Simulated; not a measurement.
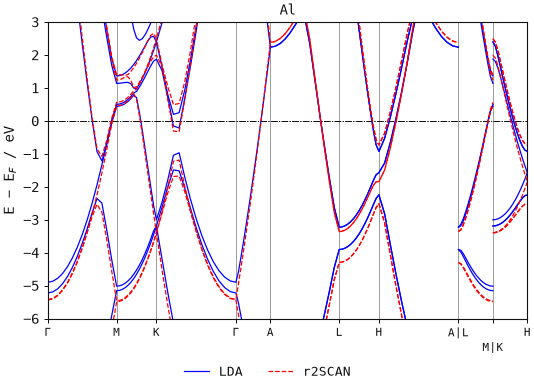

Band structures of hcp Al, space group P6_3/mmc (No. 194), 2 atoms in the cell (a = 2.812 Å, c = 4.867 Å (hexagonal axes)), by two methods on the same cell. Each is counted from its own Fermi level.

**How do the methods compare?**

Both give a metal. Levels within 1 eV of the Fermi level in either run differ by 0.11 eV on average and by 0.29 eV at most (between K and Γ). Filled levels 1 to 5 eV under it lie 0.25 eV higher on average in LDA than in r2SCAN.

Settings. LDA: built-in PAW, no spin polarisation, no spin-orbit coupling, 6×6×3 k mesh, 420 eV cutoff, Fermi-Dirac smearing of 0.05 eV. r2SCAN: built-in PAW, no spin polarisation, no spin-orbit coupling, 6×6×3 k mesh, 500 eV cutoff, Fermi-Dirac smearing of 0.05 eV.

The k mesh is coarse, so the values aren't converged. The PAW data sets were made with another functional. This isn't the form of Al at room conditions, which is fcc.

Wall-clock times with 2 atoms in the input: LDA band structure, 0.92 s; r2SCAN band structure, 1.5 s. They ran on 2 threads of Arm Neoverse V1. Each time covers all that its run computed. The hosts were shared with other jobs. The program was a development build.
